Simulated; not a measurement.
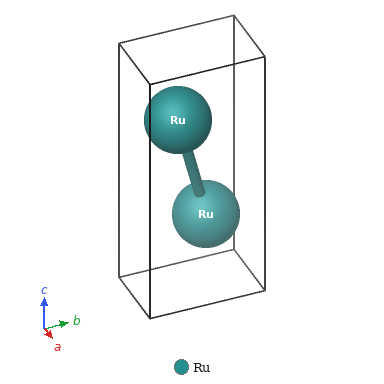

System: Ru, space group P6_3/mmc (No. 194). The picture shows the cell.

Starting cell:
```yaml
crystal:
  lattice:
    - [2.70580, 0.00000, 0.00000]
    - [-1.35290, 2.34329, 0.00000]
    - [0.00000, 0.00000, 4.28190]
  atoms:
    - { symbol: Ru, position: [0.33333, 0.66667, 0.25000] }
    - { symbol: Ru, position: [0.66667, 0.33333, 0.75000] }
```

Calculation: one atom of a crystal moved over a plane, all else fixed, by plane-wave density functional theory with PAW datasets, free energies less that of the undisturbed cell. Level: PBEsol, no spin polarisation.

- wave cutoff: 420 eV
- k mesh: 24×24×12
- occupations: Gaussian
- smearing width: 0.15 eV
- k shift: (0, 0, 0) (mesh steps)
- start: as given
- moved atom: 1
- direction 1: (0, 1, 0) (Cartesian unit vector)
- direction 2: (0, 0, 1) (Cartesian unit vector)

What does the calculation give for the map of the energy change over displacement d2 and displacement d1? The grid: displacement d2 −0.2, −0.1, 0, 0.1, 0.2 Å; displacement d1 −0.2, −0.1, 0, 0.1, 0.2 Å.

At the origin the energy is lower than all eight neighbouring grid points, so a minimum lies at or close to the given structure. The energy change is least, 0.0000 eV/cell, at displacement d2 of 0 Å and displacement d1 of 0 Å, and largest, 0.3933 eV/cell, at displacement d2 of −0.2 Å and displacement d1 of −0.2 Å (and at equivalent points). Near the origin the softest direction lies along displacement d1; the curvature across the valley is 1.6 times that along it.

Energy change (eV/cell); rows displacement d1 (Å), columns displacement d2 (Å):
|  | −0.2 | −0.1 | 0 | 0.1 | 0.2 |
| --- | --- | --- | --- | --- | --- |
| −0.2 | 0.3933 | 0.2047 | 0.1456 | 0.2047 | 0.3933 |
| −0.1 | 0.2822 | 0.0955 | 0.0367 | 0.0955 | 0.2822 |
| 0 | 0.2448 | 0.0585 | 0.0000 | 0.0585 | 0.2448 |
| 0.1 | 0.2810 | 0.0942 | 0.0354 | 0.0942 | 0.2810 |
| 0.2 | 0.3861 | 0.1948 | 0.1350 | 0.1948 | 0.3861 |

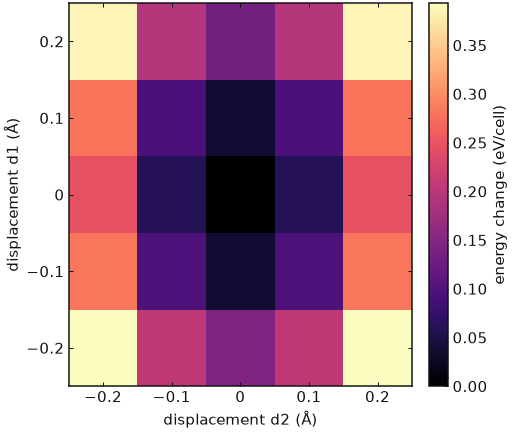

Limits of the calculation: reference crystal is not relaxed.

Time and hardware: 15 of the runs behind this (PBEsol single point; inputs of 2 atoms) took 8.4 to 38 s of wall time each (median 27 s), on one thread of Arm Neoverse V2 or Intel Xeon Platinum 8488C (Sapphire Rapids). Launch command: `dft run input.yaml --threads 1 --pin off --max-ram 2560MiB --backend cpu --events-out ev --progress --plain --runs-dir out`. The hosts were shared, so the times are rough. The program was a development build.
